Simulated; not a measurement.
System: HfS₂, space group P-3m1 (No. 164).

Structure:
```yaml
crystal:
  lattice:
    - [3.63966, 0.00000, 0.00000]
    - [-1.81983, 3.15204, 0.00000]
    - [0.00000, 0.00000, 6.05556]
  atoms:
    - { symbol: Hf, position: [0.00000, 0.00000, 0.00000] }
    - { symbol: S, position: [0.66667, 0.33333, 0.76395] }
    - { symbol: S, position: [0.33333, 0.66667, 0.23605] }
```

Computed with an electronic-structure code: biaxial strain in the xy plane and strain along z of a crystal, fractional coordinates fixed, by plane-wave density functional theory with PAW datasets, free energies less that of the undisturbed cell. Level: PBE with D3(BJ), no spin polarisation.

wave cutoff 420 eV; k mesh 12×12×6; occupations Gaussian; smearing width 0.05 eV; k shift (0, 0, 0) (mesh steps); start as given.

Predict the map of the energy change over strain zz and strain xx = yy. The grid: strain zz −0.08, −0.04, 0, 0.04, 0.08 ; strain xx = yy −0.08, −0.04, 0, 0.04, 0.08.

At the origin the energy is lower than all eight neighbouring grid points, so a minimum lies at or close to the given structure. The energy change is least, 0 meV/atom, at strain zz of 0 and strain xx = yy of 0, and largest, 480 meV/atom, at strain zz of −0.08 and strain xx = yy of −0.08. Near the origin the softest direction lies along strain zz, turned by about 19° so that strain xx = yy takes the opposite sign; the curvature across the valley is 7.1 times that along it.

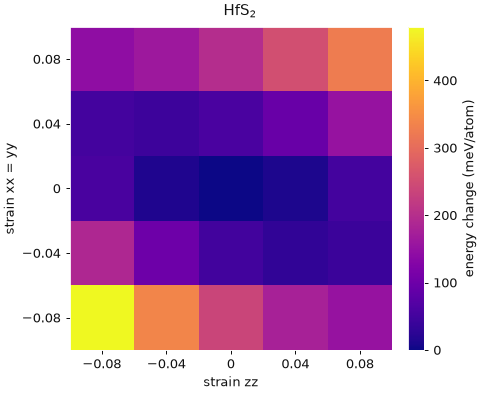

Caveats: gap closes along the scan on a mesh chosen for the insulator; reference crystal is not relaxed.

Run times: 24 of the runs behind this (PBE+D3(BJ) single point; inputs of 3 atoms) took 5 to 9.6 s of wall time each (median 7.4 s), on one thread of AMD EPYC 7R43 (Zen 3). Launch command: `dft run input.yaml --threads 1 --pin off --max-ram 2560MiB --backend cpu --events-out ev --progress --plain --runs-dir out`. The hosts were shared with other jobs. The program was a development build.
